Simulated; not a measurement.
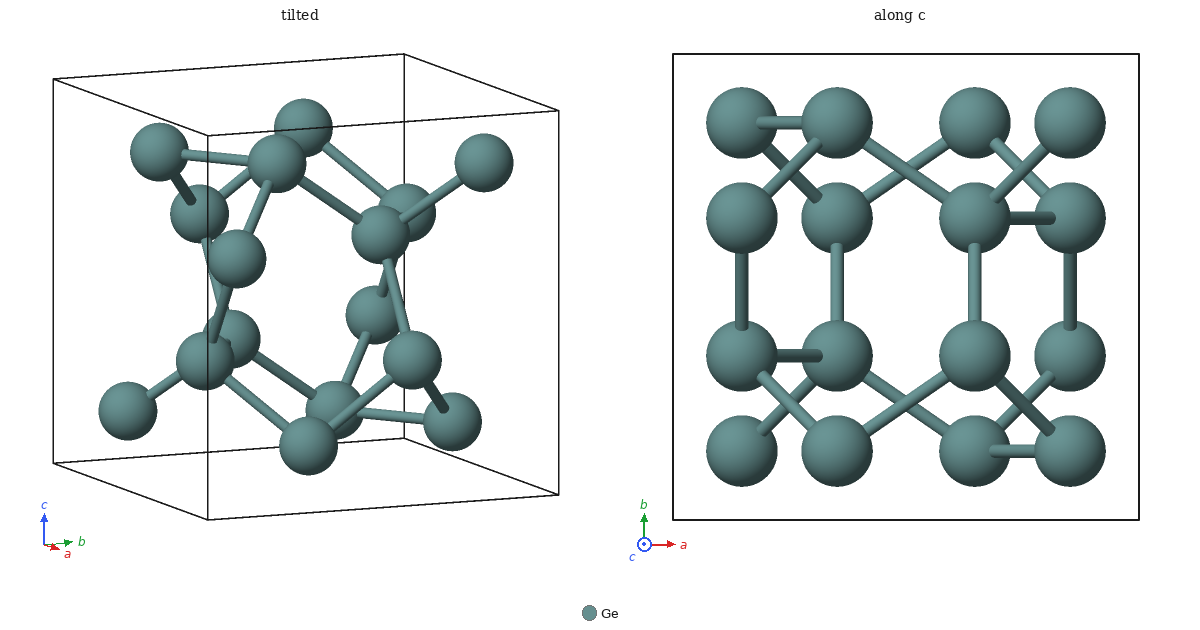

Shown here is a ball-and-stick view of the crystal, taken slightly off an axis and along the c axis. The conventional unit cell is drawn as a box.

Ge, space group Ibca (No. 73), a = 6.94 Å, b = 6.94 Å, c = 7.04 Å, α = 90.00°, β = 90.00°, γ = 90.00°.

Level of theory and settings: DFT PBEsol, scalar-relativistic, plane waves, PAW, an energy cutoff of 420 eV, k-points about 0.16 Å⁻¹ apart, Gaussian smearing of 0.15 eV, no spin polarisation.

Is it conducting or gapped at this level?

Answer. No gap: in this calculation bands cross the Fermi level.

Would the cell expand or shrink if it could?

Answer. The computed pressure is -1.0 GPa (stretched: it would shrink). The stress isn't hydrostatic: its largest component is 2.1 GPa in size.

The starting point was a structure listed in the Materials Project. The cell was then strained or its atoms displaced on purpose. It was run through an electronic-structure code as a DFT input.

Time and hardware: the PBEsol single point behind this (8 atoms in its input) took 8.4 s (wall time) on 2 threads of AMD EPYC 9R45 (Zen 5), with a peak memory of 1.1 GiB. The host was shared, so the time is rough. The program was a development build.
